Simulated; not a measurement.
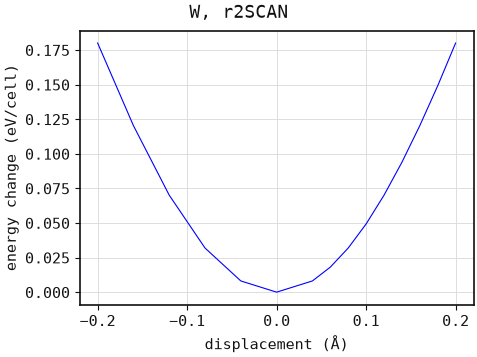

Plotted: energy change against displacement for W, space group Fm-3m (No. 225).

Structure:
```xyz
8
Lattice="0.0000 4.0600 4.0600 4.0600 0.0000 4.0600 4.0600 4.0600 0.0000" Properties=species:S:1:pos:R:3 pbc="T T T"
W     0.0000    0.0000    0.0000
W     2.0300    2.0300    0.0000
W     2.0300    0.0000    2.0300
W     4.0600    2.0300    2.0300
W     0.0000    2.0300    2.0300
W     2.0300    4.0600    2.0300
W     2.0300    2.0300    4.0600
W     4.0600    4.0600    4.0600
```

How it was computed, with an electronic-structure code: one atom of a crystal moved along a line, all else fixed, by plane-wave density functional theory with PAW datasets, free energies less that of the undisturbed cell, pressure positive in compression; scalar-relativistic. Level: r2SCAN, no spin polarisation.

```tsv
setting	value
wave cutoff	500 eV
k mesh	10×10×10
occupations	Gaussian
smearing width	0.15 eV
k shift	(0, 0, 0) (mesh steps)
start	as given
moved atom	1
direction	(0.5774, 0.5774, 0.5774) (Cartesian unit vector)
```

The points at displacement −0.16, −0.08, 0.04, 0.12 and 0.2 follow from computed ones by symmetry.

From this curve and the settings, what does the calculation give for the force along the direction (sum over moved atoms) and pressure at the same points?

The force along the direction (sum over moved atoms) falls from 1.59 eV/Å at displacement −0.20 Å to −1.59 eV/Å at 0.20 Å, and changes sign near 0.00 Å. The pressure goes from −7.793 GPa at displacement −0.20 Å to −7.793 GPa at 0.20 Å, not monotonically, with a low of −8.837 GPa at 0.00 Å.

```
displacement (Å)  force along the direction (sum over moved atoms) (eV/Å)  pressure (GPa)
           -0.20                                                     1.59          -7.793
           -0.16                                                     1.39          -8.164
           -0.12                                                     1.12          -8.457
           -0.08                                                     0.78          -8.667
           -0.04                                                     0.40          -8.795
            0.00                                                     0.00          -8.837
            0.04                                                    -0.40          -8.795
            0.06                                                    -0.60          -8.742
            0.08                                                    -0.78          -8.667
            0.10                                                    -0.96          -8.573
            0.12                                                    -1.12          -8.457
            0.14                                                    -1.26          -8.320
            0.16                                                    -1.39          -8.164
            0.18                                                    -1.50          -7.988
            0.20                                                    -1.59          -7.793
```

Keep in mind: reference crystal is not relaxed.

Time and hardware: 10 of the runs behind this (r2SCAN single point; inputs of 8 atoms) took 25 to 49 s of wall time each (median 41 s), on 2 threads of Intel Xeon 6975P-C (Granite Rapids) or Intel Xeon Platinum 8259CL (Skylake/Cascade Lake). Launch command: `dft run input.yaml --threads 2 --pin off --max-ram 5120MiB --backend cpu --events-out ev --progress --plain --runs-dir out`. The hosts were shared with other jobs. The program was a development build.
